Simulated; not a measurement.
System: Lu on Y in YF₃.

Structure:
```xyz
16
Lattice="6.3309 0.0000 0.0000 0.0000 6.8394 0.0000 0.0000 0.0000 4.3692" Properties=species:S:1:pos:R:3 pbc="T T T"
Y     3.9942    5.1296    4.1014
Y     5.5022    1.7099    1.9168
Y     0.8287    5.1296    2.4524
Y     2.3367    1.7099    0.2678
F     1.0452    2.9881    1.6516
F     2.1202    3.8513    3.8362
F     4.2107    0.4316    0.5330
F     5.2857    6.4078    2.7176
F     3.3117    1.7099    2.5756
F     6.1847    5.1296    0.3910
F     0.1462    1.7099    3.9782
F     3.0192    5.1296    1.7936
F     1.0452    0.4316    1.6516
F     2.1202    6.4078    3.8362
F     4.2107    2.9881    0.5330
F     5.2857    3.8513    2.7176
```

Calculation: plane-wave DFT with PAW datasets, no spin-orbit coupling: charge states of a defect in a supercell, each relaxed, energies with the Fermi level at the host's valence band top, point-charge and alignment terms added, levels over that top; states with a carrier in a band of the host get no energy and no level, and a charge is named only where none of them lies lower; host gap over the whole zone. Level: PBEsol.

```
                setting                         value
host atoms in supercell                            32
            wave cutoff                        420 eV
                 k mesh                         2×2×2
                k shift  (0.5, 0.5, 0.5) (mesh steps)
                xc grid                             2
      gaussian smearing                       0.02 eV
     start displacement                        0.03 Å
   electrons started on               no chosen atoms
               host gap                      7.885 eV
```

Predict the formation energy of each charge state against the Fermi level.

Charge 0 is the lowest at every Fermi level in the gap, so no transition level lies inside it. The lowest state is 0 at the valence band top, 0 at mid-gap and 0 at the conduction band bottom, 7.88 eV higher. With the Fermi level at mid-gap the formation energy is 0.5 eV against the elements' standard states.

```tsv
charge	formation energy with the Fermi level at the valence band top (eV)
0	0.48
-1	8.45
```

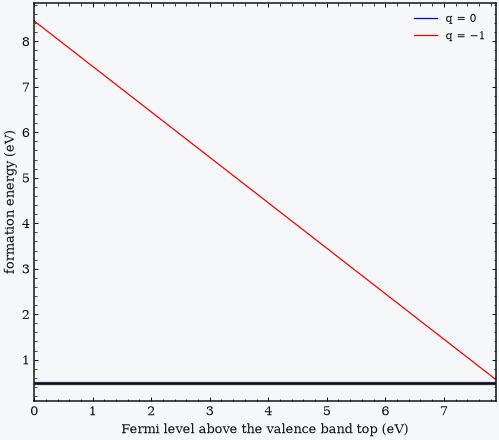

The thick line follows the lowest charge state; the axis spans the host's computed gap.

Keep in mind: potential alignment in doubt; random start near the defect, other minima possible; small supercell.

Wall time of the runs with 32 atoms in the input: PBEsol single point, 2.7 s; PBEsol relaxation (2 runs), 30 s to 5.6 min each. They ran on 8 threads of Arm Neoverse V2. Launch command: `dft run input.yaml --threads 8 --pin off --max-ram 14336MiB --backend cpu --events-out ev --progress --plain --runs-dir out`. The times give a sense of scale, and aren't a controlled comparison. The machines were shared, so the times are rough. The program was a development build.
